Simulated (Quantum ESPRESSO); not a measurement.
## HfS$_{3}$: 7 runs along one coordinate

System: HfS$_{3}$ (P2₁/m, 8 atoms in the cell).
Method: Kohn-Sham DFT of a periodic cell, LDA, GBRV 1.5 LDA, no spin polarisation (Quantum ESPRESSO 7.5).

The 7 runs differ only in the geometry, by an even scaling of the cell at fixed fractional positions. The structure derives from a Materials Project entry.

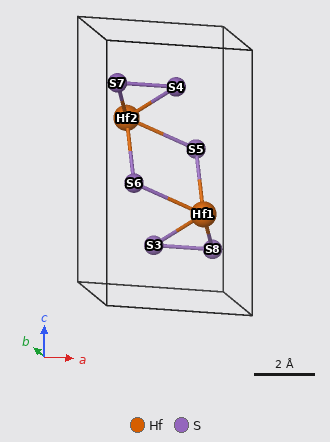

Figure 1. The structure of run 4 (ball-and-stick view of the cell of the calculation, seen slightly off an axis; atoms are numbered from 1 in the order of the input). An atom can appear more than once, as a periodic image.

### Input of run 4
```
&CONTROL
  calculation = 'scf'
  prefix = 'pwscf'
  outdir = './tmp'
  pseudo_dir = './pseudo'
  tstress = .true.
  disk_io = 'nowf'
/
&SYSTEM
  ibrav = 0
  nat = 8
  ntyp = 2
  ecutwfc = 45
  ecutrho = 360
  nbnd = 40
  occupations = 'smearing'
  smearing = 'fd'
  degauss = 0.00367493
/
&ELECTRONS
  conv_thr = 1.6d-09
  electron_maxstep = 120
  mixing_beta = 0.5
/
ATOMIC_SPECIES
Hf   178.4900 hf_lda_v1.uspp.F.UPF
S     32.0600 s_lda_v1.4.uspp.F.UPF
CELL_PARAMETERS angstrom
   5.1340115123    0.0000000000    0.0000000000
   0.0000000000    3.5988844500    0.0000000000
  -1.2058819440    0.0000000000    9.0894540011
ATOMIC_POSITIONS crystal
Hf     0.7144151500    0.2500000000    0.3486404600
Hf     0.2855848500    0.7500000000    0.6513595400
S      0.4728427800    0.7500000000    0.1780485500
S      0.5271572200    0.2500000000    0.8219514500
S      0.7622976400    0.7500000000    0.5519010100
S      0.2377023600    0.2500000000    0.4480989900
S      0.1242709600    0.2500000000    0.8218152200
S      0.8757290400    0.7500000000    0.1781847800
K_POINTS automatic
5 7 3 0 0 0
```

Command:
```bash
OMP_NUM_THREADS=1 mpirun -n 2 pw.x -nk 2 -in pw.in > pw.out
```

Run 2 differs from it as follows:
```diff
-   5.1340115123    0.0000000000    0.0000000000
-   0.0000000000    3.5988844500    0.0000000000
-  -1.2058819440    0.0000000000    9.0894540011
+   5.0646244726    0.0000000000    0.0000000000
+   0.0000000000    3.5502449139    0.0000000000
+  -1.1895842442    0.0000000000    8.9666084826
```

### Results, with one run withheld

```csv
run,volume per atom (Å³),"free energy per atom, from the lowest run given (meV)",pressure (GPa),gap on the mesh (eV)
1,19.733,0.40,2.31,0.83
2,20.153,?,?,?
3,20.573,0.00,−2.21,0.92
4,20.993,8.08,−4.13,0.96
5,21.413,20.95,−5.86,0.99
6,21.833,38.10,−7.41,1.02
7,22.252,59.12,−8.80,1.05
```

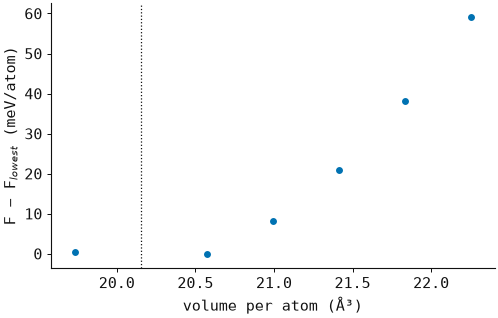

Figure 2. Free energy per atom of the runs given; the dotted line marks run 2.

Estimate the energy of run 2 from the others.

A cubic polynomial in V^(−2/3) (the Birch–Murnaghan form), fitted to the 6 runs given, misses them by at most 0.01 meV per atom. With x = V^(−2/3) − 0.13094 Å⁻², it reads F = 11.069 − 6799.8 x + 8.3557e+05 x² + 1.8992e+05 x³ (meV per atom). At run 2 it gives −2.75 meV per atom, and the run itself gives −2.77. The slope of the fit gives a pressure −dF/dV of 0.04 GPa there, and the run prints −0.07 GPa. The two needn't agree exactly: the fit is approximate, and the printed stress is taken on a finite basis. The fit has its minimum at 20.160 Å³ per atom, where V d²F/dV² gives 108 GPa. Cell shape and fractional positions are held, so this is the stiffness under even scaling; the relaxed bulk modulus wasn't computed and can be far lower in a crystal of layers, chains or molecules like this one. The gap on the mesh goes, without turning, from 0.83 eV in run 1 to 1.05 eV in run 7; run 2 has 0.88 eV. These are gaps of this functional on this mesh, which can miss the band edges; they aren't the measured gap.

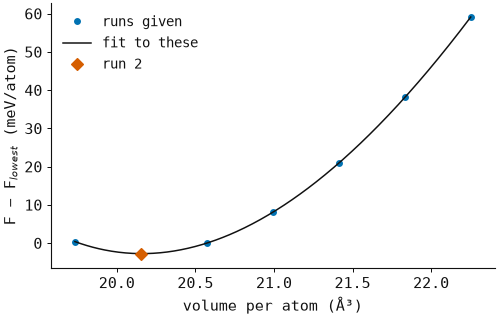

Figure 3. The fit and the withheld run.

### Some lines of the output (run 2)
```
[...]
     total energy              =    -462.43769416 Ry
     total energy              =    -462.44474077 Ry
     total energy              =    -462.44515632 Ry
     total energy              =    -462.44553961 Ry
     total energy              =    -462.44556037 Ry
     total energy              =    -462.44556676 Ry
     total energy              =    -462.44556919 Ry
     total energy              =    -462.44556944 Ry
     total energy              =    -462.44556954 Ry
     the Fermi energy is     8.1802 ev
!    total energy              =    -462.44556955 Ry
     The total energy is F=E-TS. E is the sum of the following terms:
     Computing stress (Cartesian axis) and pressure
          total   stress  (Ry/bohr**3)                   (kbar)     P=       -0.72
```

Notes on the run: negative rho. Spin–orbit coupling is left out, which matters for Hf.

Time and hardware: 7 timed runs behind this (LDA single point; inputs of 8 atoms) took 2.2 to 2.4 min of wall time each (median 2.2 min), on 2 MPI ranks of Arm Neoverse V2. The hosts were shared, so the times are rough.
